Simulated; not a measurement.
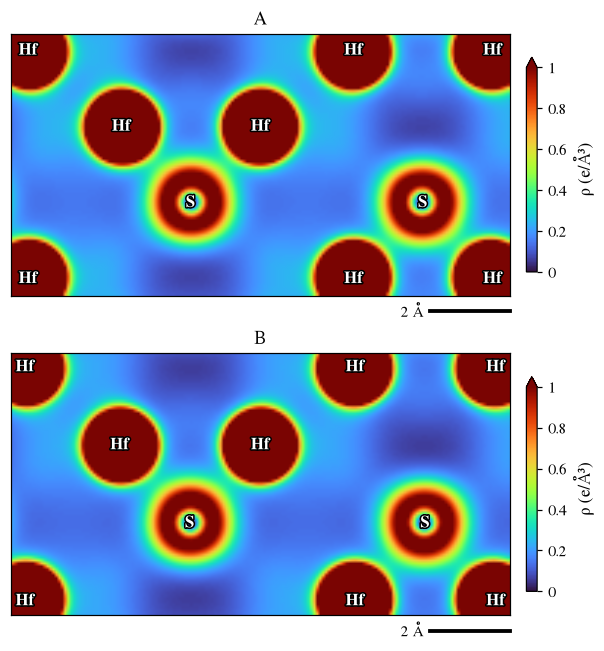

Hf2S. The valence pseudo-density of two cells that differ in size and shape, on the (110) plane of each (indices in the axes of the calculation cell), at one length scale and on one colour scale: B has 19.6 Å³ an atom and A 18.4.

Computed with DFT PBE, scalar-relativistic, plane waves, PAW.

The density is the valence pseudo-density of a PAW calculation; it isn't the true density close to the nuclei.

The larger cell:

```xyz
6
Lattice="3.3882 0.0000 0.0000 -1.6941 2.9342 0.0000 0.0000 0.0000 11.8050" Properties=species:S:1:pos:R:3 pbc="T T T"
Hf    1.6941    0.9781   10.6175
Hf    0.0000    1.9562    4.7149
Hf    1.6941    0.9781    7.0901
Hf    0.0000    1.9562    1.1876
S     0.0000    0.0000    8.8538
S     0.0000    0.0000    2.9513
```

The smaller cell: a = 3.307 Å, b = 3.307 Å, c = 11.648 Å, α = 90.00°, β = 90.00°, γ = 120.00°.

Question: What does the compression do to the bonding and the properties?

Answer: From the larger cell to the smaller, Hf–Hf goes from 3.08 to 3.02 Å, and the density at its midpoint from 0.21 to 0.22 e/Å³; Hf–S goes from 2.63 to 2.58 Å, and the density at its midpoint from 0.35 to 0.38 e/Å³; the pressure goes from 0.0 to 9 GPa.

Wall time of the runs with 6 atoms in the input: PBE fixed-volume relaxation, 2 min on one thread of Intel Xeon Platinum 8259CL (Skylake/Cascade Lake); PBE cell relaxation, 4.1 min on one thread of Intel Xeon Platinum 8175M (Skylake/Cascade Lake). This isn't a like-for-like benchmark. The hosts were shared, so the times are rough. The program was a development build.
